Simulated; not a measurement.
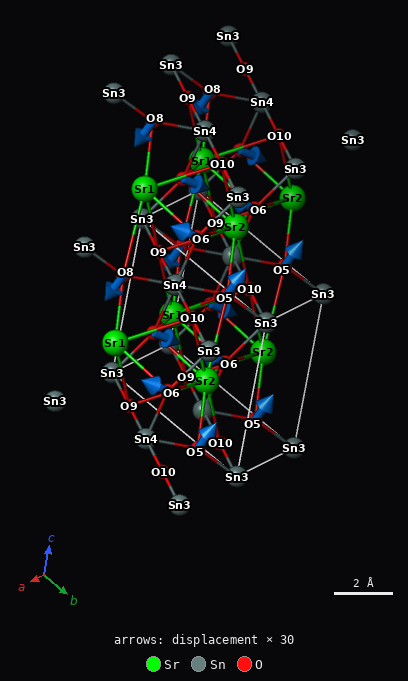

This is a relaxation of crystalline SrSnO3 (set up in I4/mcm). The starting structure is drawn; blue arrows show the displacements, 30 times their true length.

Style: ball-and-stick. Shown: the cell of the calculation, repeated 2 × 1 × 2 with one cell outlined, slightly off an axis.

Case: the database's cell, atoms relaxed.

The calculation used DFT PBE, scalar-relativistic, plane waves, PAW. Settings: plane-wave cutoff 420 eV; k-point mesh 8 × 8 × 8; occupations gaussian; smearing width 0.02 eV; no spin polarisation; atoms relaxed in a fixed cell; force threshold 0.01 eV/Å; at most 40 steps.

Atoms of which element are displaced furthest, and by how much?

Answer. Oxygen: up to 0.040 Å, against 0.000 Å for tin.

What happened in the run?

Answer. The largest moves, 0.040 Å, are those of O atoms. Sn and Sr stay in place. The lattice vectors keep their values. Some distances before and after: O–Sr 3.190 → 3.221 Å, O–Sr 2.598 → 2.574 Å, O–Sn 2.052 → 2.060 Å. Among the angles between lasting bonds that change: Sn–O–Sn 156.0° → 153.8°. The space group stays I4/mcm (No. 140). The energy falls by 1.1 meV per atom in 2 geometry steps. The largest force component goes from 0.096 to 0.0037 eV/Å. The run took 41 s on 2 threads of Arm Neoverse V1, with other jobs on the host, peak memory 0.61 GiB.
